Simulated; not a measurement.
System: La.

Input

```
crystal:
  lattice:
    - [-2.1095767417, 2.1095767417, 2.1095767417]
    - [2.1095767417, -2.1095767417, 2.1095767417]
    - [2.1095767417, 2.1095767417, -2.1095767417]
  atoms:
    - { symbol: La, position: [0.0, 0.0, 0.0] }
hamiltonian:
  xc: pbesol
  pseudopotentials: { kind: paw }
kpoints:
  mp_grid: { grid: [9, 9, 9] }
scf:
  occupations: { method: fermi_dirac, width: 0.05 }
output:
  forces: true
  stress: true
  eigenvalues: true
  write_density: true
  write_potential: true
  elf: true
  volumetric_format: npy
```

Run with:

```sh
dft run input.yaml --threads 2 --pin off --max-ram 5632MiB --backend cpu --events-out ev --progress --plain --runs-dir out
```

Below, planes, directions and counts refer to the conventional cell (a = 4.22 Å, b = 4.22 Å, c = 4.22 Å, α = 90.00°, β = 90.00°, γ = 90.00°).

Space group Im-3m; a cell that goes back to a database of computed crystals (as listed there, or changed since), not necessarily the ambient phase; computed pressure about −2 GPa in this cell.

These are results of an electronic-structure code, Kohn-Sham DFT of a periodic cell, PBEsol, built-in PAW, not measurements.

Q: What can the converged valence pseudo-density and electron localisation function tell about the bonding?

A: La–La (3.65 Å): the density is about 0.1 e/Å³ at the midpoint; the ELF is about 0.10 at the midpoint: no shared electron pair shows on this line.

Q: Metal or insulator at this level of theory?

A: It is gapless in this calculation (a metal or semimetal).

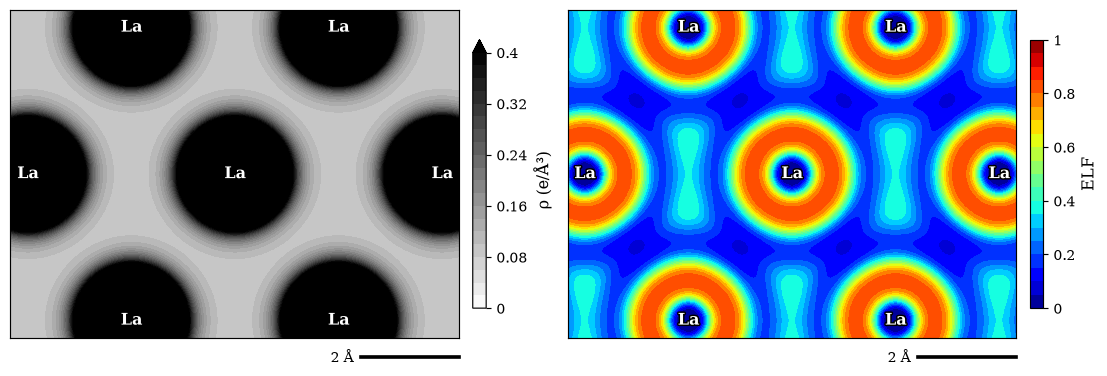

Computed valence pseudo-density and electron localisation function on the (101) plane of the conventional cell, in this order. 

Core electrons are frozen (PAW), and the valence fields are smoothed inside the atomic spheres.
